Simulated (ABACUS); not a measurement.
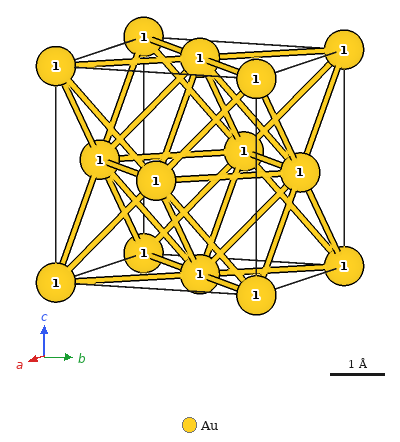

**Figure 1.** The input geometry (ball-and-stick view of the cell 4 times as large as that of the calculation, set on its symmetry axes, seen slightly off an axis; atoms are numbered from 1 in the order of the input). Near neighbours in the crystal (not all of them lie inside the picture): Au has 12 Au at 2.88 Å.

**Electronic-structure run, with input and output: Au (part 1 of 2)**

- system: Au (Fm-3m, 1 atom in the cell)
- method: Kohn-Sham DFT of a periodic cell, PBEsol, PseudoDojo NC SR 0.4.1 PBE standard, no spin polarisation (ABACUS 3.10.1)

The structure derives from an entry of the Crystallography Open Database.

## The program's output
```
ABACUS v3.10.1

               Atomic-orbital Based Ab-initio Computation at UStc

 ------------------------------------------------------------------------------------

 READING GENERAL INFORMATION
                           global_out_dir = OUT.Au/
                           global_in_card = INPUT
                               pseudo_dir = ./
                              orbital_dir =
                                    DSIZE = 4
                                    GSIZE = 1

 READING UNITCELL INFORMATION
                                    ntype = 1
                  lattice constant (Bohr) = 1.88973
              lattice constant (Angstrom) = 1

 READING ATOM TYPE 1
                               atom label = Au
                      L=0, number of zeta = 1
                      L=1, number of zeta = 1
                      L=2, number of zeta = 1
             number of atom for this type = 1

                        TOTAL ATOM NUMBER = 1
DIRECT COORDINATES
    atom                   x                   y                   z     mag                  vx                  vy                  vz
taud_Au1            0.0000000000        0.0000000000        0.0000000000  0.0000        0.0000000000        0.0000000000        0.0000000000

                          Volume (Bohr^3) = 113.742
                             Volume (A^3) = 16.8548

 Lattice vectors: (Cartesian coordinate: in unit of a_0)
                   +0              +2.035              +2.035
               +2.035                  +0              +2.035
               +2.035              +2.035                  +0
 Reciprocal vectors: (Cartesian coordinate: in unit of 2 pi/a_0)
              -0.2457             +0.2457             +0.2457
              +0.2457             -0.2457             +0.2457
              +0.2457             +0.2457             -0.2457
 The esolver type has been set to : ksdft_pw

                PAO radial cut off (Bohr) = 10

 Read in pseudopotential file is Au.upf
                     pseudopotential type = NC
          exchange-correlation functional = PBE
                 nonlocal core correction = 1
                        valence electrons = 19
                                     lmax = 3
                           number of zeta = 4
                     number of projectors = 7
                           L of projector = 0
                           L of projector = 0
                           L of projector = 1
                           L of projector = 1
                           L of projector = 2
                           L of projector = 2
                           L of projector = 3
 XC functional updated to : pbesol
          exchange-correlation functional = PBESOL
     initial pseudo atomic orbital number = 10

 SETUP THE ELECTRONS NUMBER
            electron number of element Au = 19
      total electron number of element Au = 19
            AUTOSET number of electrons:  = 19
                           occupied bands = 10
                                   NBANDS = 20
                                   NLOCAL = 9

%%%%%%%%%%%%%%%%%%%%%%%%%%%%%%%%%%%%%%%%%%%%%%%%%%%%%%%%%%%%%%%%%%%%%%%%%%%%%%%%%%%%%%%%%%%%%%%%%%%%%%%%%%
 Warning: the number of valence electrons in pseudopotential > 11 for Au: [Xe] 4f14 5d10 6s1
 Pseudopotentials with additional electrons can yield (more) accurate outcomes, but may be less efficient.
 If you're confident that your chosen pseudopotential is appropriate, you can safely ignore this warning.
%%%%%%%%%%%%%%%%%%%%%%%%%%%%%%%%%%%%%%%%%%%%%%%%%%%%%%%%%%%%%%%%%%%%%%%%%%%%%%%%%%%%%%%%%%%%%%%%%%%%%%%%%%

 SETUP THE PLANE WAVE BASIS
 energy cutoff for charge/potential (unit:Ry) = 304
            fft grid for charge/potential = [ 32, 32, 32 ]
                        fft grid division = [ 1, 1, 1 ]
        big fft grid for charge/potential = [ 32, 32, 32 ]
                                     nbxx = 32768
                                     nrxx = 32768

 SETUP PLANE WAVES FOR CHARGE/POTENTIAL
                    number of plane waves = 10081
                         number of sticks = 613

 PARALLEL PW FOR CHARGE/POTENTIAL
     PROC   COLUMNS(POT)             PW
        1            613          10081
 --------------- sum -------------------
        1            613          10081
                            number of |g| = 153
                                  max |g| = 27.2866
                                  min |g| = 0

----------- Double Check Mixing Parameters Begin ------------
mixing_type: broyden
mixing_beta: 0.7
mixing_gg0: 1
mixing_gg0_min: 0.1
mixing_ndim: 8
----------- Double Check Mixing Parameters End ------------

 LATTICE VECTORS: (CARTESIAN COORDINATE: IN UNIT OF A0)
                   +0              +2.035              +2.035
               +2.035                  +0              +2.035
               +2.035              +2.035                  +0
                       right hand lattice = 1
                                   NORM_A = 2.87792
                                   NORM_B = 2.87792
                                   NORM_C = 2.87792
                           ALPHA (DEGREE) = 60
                           BETA  (DEGREE) = 60
                           GAMMA (DEGREE) = 60

 The lattice vectors have been changed (STRU_SIMPLE.cif)

(for optimal symmetric configuration:)
                             BRAVAIS TYPE = 3
                     BRAVAIS LATTICE NAME = 03. Cubic F (face-centered)
                                    ibrav = 3
                                    IBRAV = 3
                                  BRAVAIS = FACE CENTERED CUBIC
                       LATTICE CONSTANT A = 4.07
Original cell was already a primitive cell.
                        ROTATION MATRICES = 48
              PURE POINT GROUP OPERATIONS = 48
                   SPACE GROUP OPERATIONS = 48
                              POINT GROUP = O_h
               POINT GROUP IN SPACE GROUP = O_h

 SETUP K-POINTS
                                    nspin = 1
                   Input type of k points = Monkhorst-Pack(Gamma)
                                   nkstot = 729
                       right hand lattice = 1
(for reciprocal lattice: )
                             BRAVAIS TYPE = 2
                     BRAVAIS LATTICE NAME = 02. Cubic I (body-centered)
                                    ibrav = 2
                       right hand lattice = 1
(for k-lattice: )
                             BRAVAIS TYPE = 2
                     BRAVAIS LATTICE NAME = 02. Cubic I (body-centered)
                                    ibrav = 2
                       right hand lattice = 1
                        ROTATION MATRICES = 48
                               nkstot_ibz = 35
K-POINTS REDUCTION ACCORDING TO SYMMETRY
     IBZ    DIRECT_X    DIRECT_Y    DIRECT_Z  WEIGHT  ibz2bz
       1  0.00000000  0.00000000  0.00000000  0.0014       0
       2  0.11111111  0.11111111  0.11111111  0.0110       1
       3  0.22222222  0.22222222  0.22222222  0.0110       2
       4  0.33333333  0.33333333  0.33333333  0.0110       3
       5  0.44444444  0.44444444  0.44444444  0.0110       4
       6  0.11111111  0.11111111  0.00000000  0.0082      10
       7  0.22222222  0.22222222  0.11111111  0.0329      11
       8  0.33333333  0.33333333  0.22222222  0.0329      12
       9  0.44444444  0.44444444  0.33333333  0.0329      13
      10 -0.44444444  0.44444444  0.44444444  0.0329      14
      11  0.44444444  0.33333333  0.33333333  0.0329      15
      12  0.22222222  0.22222222  0.33333333  0.0329      16
      13  0.22222222  0.11111111  0.11111111  0.0165      17
      14  0.22222222  0.22222222  0.00000000  0.0082      20
      15  0.33333333  0.11111111  0.33333333  0.0329      21
      16  0.44444444  0.44444444  0.22222222  0.0329      22
      17 -0.33333333  0.44444444  0.44444444  0.0329      23
      18 -0.44444444  0.33333333  0.33333333  0.0329      24
      19  0.44444444  0.22222222  0.22222222  0.0165      25
      20  0.33333333  0.33333333  0.00000000  0.0082      30
      21  0.44444444  0.44444444  0.11111111  0.0329      31
      22 -0.22222222  0.44444444  0.44444444  0.0329      32
      23 -0.33333333  0.33333333  0.33333333  0.0165      33
      24  0.44444444  0.44444444  0.00000000  0.0082      40
      25 -0.11111111  0.44444444  0.44444444  0.0165      41
      26  0.33333333  0.11111111  0.22222222  0.0329     102
      27  0.44444444  0.33333333  0.22222222  0.0658     103
      28 -0.44444444  0.44444444  0.33333333  0.0658     104
      29  0.44444444  0.33333333  0.11111111  0.0329     112
      30 -0.44444444  0.44444444  0.22222222  0.0658     113
[... 5 further k points ...]

                               nkstot now = 35
[... K-POINTS DIRECT COORDINATES: 35 rows ...]

           k-point number in this process = 9
       minimum distributed K point number = 8
[... stars of the k points ...]

[... K-POINTS CARTESIAN COORDINATES: 9 rows ...]

[... K-POINTS DIRECT COORDINATES: 9 rows ...]

 SETUP PLANE WAVES FOR WAVE FUNCTIONS
     energy cutoff for wavefunc (unit:Ry) = 76
              fft grid for wave functions = [ 32, 32, 32 ]
                    number of plane waves = 1471
                         number of sticks = 169

 PARALLEL PW FOR WAVE FUNCTIONS
     PROC   COLUMNS(POT)             PW
        1            169           1471
 --------------- sum -------------------
        1            169           1471

 SETUP NONLOCAL PSEUDOPOTENTIALS IN PLANE WAVE BASIS
 Au non-local projectors:
 projector 1 L=0
 projector 2 L=0
 projector 3 L=1
 projector 4 L=1
 projector 5 L=2
 projector 6 L=2
 projector 7 L=3
      TOTAL NUMBER OF NONLOCAL PROJECTORS = 25

 Init Non-Local PseudoPotential table :
 Init Non-Local-Pseudopotential done.

                                     npwx = 1290

 Make real space PAO into reciprocal space.
       max mesh points in Pseudopotential = 1001
     dq(describe PAO in reciprocal space) = 0.01
                                    max q = 1050

 number of pseudo atomic orbitals for Au is 4
WARNING: norm of atomic wavefunction # 4 of atomic type Au is 0.999951, renormalized

 -------------------------------------------
 SELF-CONSISTENT
 -------------------------------------------
                                 init_chg = atomic

 PW ALGORITHM --------------- ION=   1  ELEC=   1--------------------------------
 Notice: Threshold on eigenvalues was too large.
 hsover_error=0.19 > DRHO=0.0830997
 Origin diag ethr = 0.01
 New diag ethr = 0.000437367

 Density error is 0.0830547166021
                          Error Threshold = 0.000437366921168
----------------------------------------------------------
     Energy           Rydberg                 eV
----------------------------------------------------------
 E_KohnSham     -296.0023844978      -4027.3190507576
 E_Harris       -299.4094328220      -4073.6743213275
 E_Fermi        1.5622829253         21.2559496728
----------------------------------------------------------

 PW ALGORITHM --------------- ION=   1  ELEC=   2--------------------------------

 Density error is 0.0210595857991
                          Error Threshold = 0.000437130087379
----------------------------------------------------------
     Energy           Rydberg                 eV
----------------------------------------------------------
 E_KohnSham     -296.0261916933      -4027.6429642687
 E_Harris       -294.3749612764      -4005.1768218878
 E_Fermi        1.5226711521         20.7170038493
----------------------------------------------------------

 PW ALGORITHM --------------- ION=   1  ELEC=   3--------------------------------

 Density error is 0.000140252459113
                          Error Threshold = 0.000110839925259
----------------------------------------------------------
     Energy           Rydberg                 eV
----------------------------------------------------------
 E_KohnSham     -296.0309608044      -4027.7078513542
 E_Harris       -296.1162950112      -4028.8688828019
 E_Fermi        1.5274842523         20.7824894361
```

Launch command: `OMP_NUM_THREADS=1 mpirun -np 4 abacus > log`.
